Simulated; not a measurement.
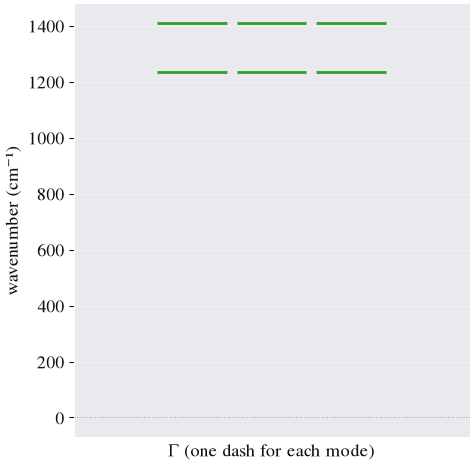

Plotted: zone-centre optical phonon frequencies (the three acoustic modes are left out) for VH₂, space group Fm-3m (No. 225).

Starting cell:
```
CELL_PARAMETERS angstrom
0.00000 2.07038 2.07038
2.07038 0.00000 2.07038
2.07038 2.07038 0.00000
ATOMIC_POSITIONS crystal
V 0.00000 0.00000 0.00000
H 0.25000 0.25000 0.25000
H 0.75000 0.75000 0.75000
```

Calculation: harmonic phonon frequencies at the zone centre with atoms at rest in the given cell, without the long-range term of polar modes, the three translations left out, imaginary frequencies are negative; plane waves with PAW datasets, Γ-centred k mesh. Level: PBEsol, no spin polarisation.

wave cutoff 420 eV; k mesh 18×18×18; occupations Fermi–Dirac; smearing width 0.15 eV; volume relative to the relaxed cell 0.98; phonon method linear response.

This calculation gives: highest mode 1409.1 cm⁻¹ and lowest optical mode 1233.6 cm⁻¹.

Now the cell is expanded by 4.1 % in volume, to 6.16 Å³/atom. What happens?

The highest mode falls from 1409.1 to 1350.9 cm⁻¹ (−4.1 %) and the lowest optical mode falls from 1233.6 to 1168.2 cm⁻¹ (−5.3 %). The shift of the highest mode amounts to a Grüneisen parameter of 1.05.

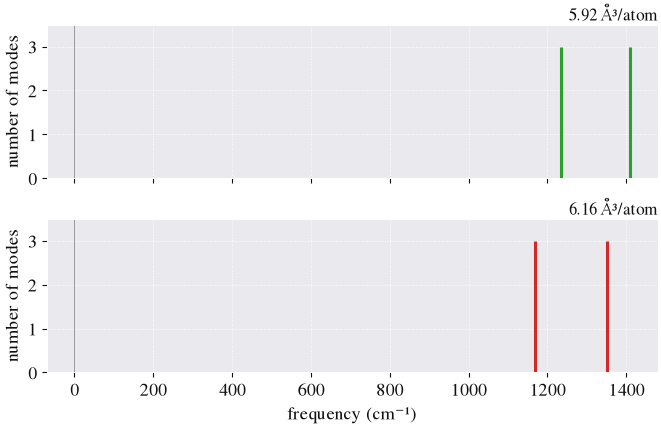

The two results together.

For both, limits of the calculation: metal sensitive to the k mesh.

Of two timed runs behind this (PBEsol phonon), the shorter needed 28 s of wall time and the longer 31 s, on one thread of Arm Neoverse V1. Launch command: `dft run input.yaml --threads 1 --pin off --max-ram 3072MiB --backend cpu --events-out ev --progress --plain --runs-dir out`. The hosts were shared, so the times are rough. The program was a development build.
